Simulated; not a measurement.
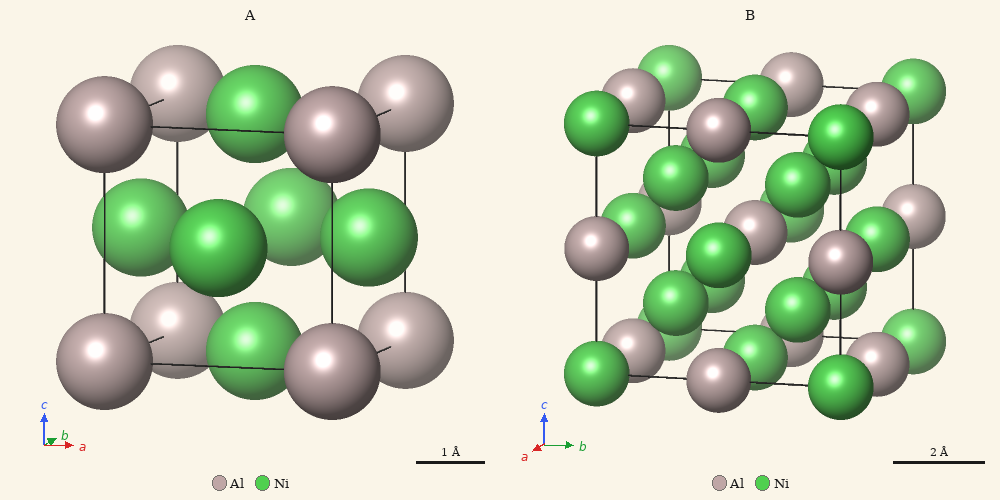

Two structures of AlNi3, each relaxed (cell and atoms) at zero pressure; conventional cells in solid outline, small ones repeated, each panel with its own scale. Alike in all runs: unnamed code; functional PBEsol; potentials built-in PAW; cutoff 420 eV; occupations fermi-dirac, width 0.05 eV; collinear spin, ferromagnetic start; no spin-orbit coupling.

Name the structure in each panel.

A: Cu₃Au (L1₂) type, Pm-3m; B: D0₃ (BiF₃ or Fe₃Al type), Fm-3m.

Which of these is lowest in energy, and how far above it do the others lie?

A, then B (+58 meV/atom), static energies at zero smearing.

Collect the results in a table.

| panel | space group | E − E(lowest) (meV/atom) | volume (Å³/atom) | moment (μB/atom) |
| --- | --- | --- | --- | --- |
| A | Pm-3m | 0 | 10.9 | 0.16 |
| B | Fm-3m | 58 | 11.0 | 0.00 |

The starts are database entries or structure types tried for this composition, and the most stable form need not be among them. Each run keeps the magnetic state that it reached from its start.

Caveat: the plane-wave basis is chosen anew once the cell has moved, so the energies of steps on either side of that aren't comparable.

Timing: of two timed runs behind this (PBEsol cell relaxation; inputs of 4 atoms), the shorter took 8.9 s of wall time and the longer 14 s, on 2 threads of Arm Neoverse V2 or Intel Xeon 6975P-C (Granite Rapids). The hosts were shared, and the program was a development build.
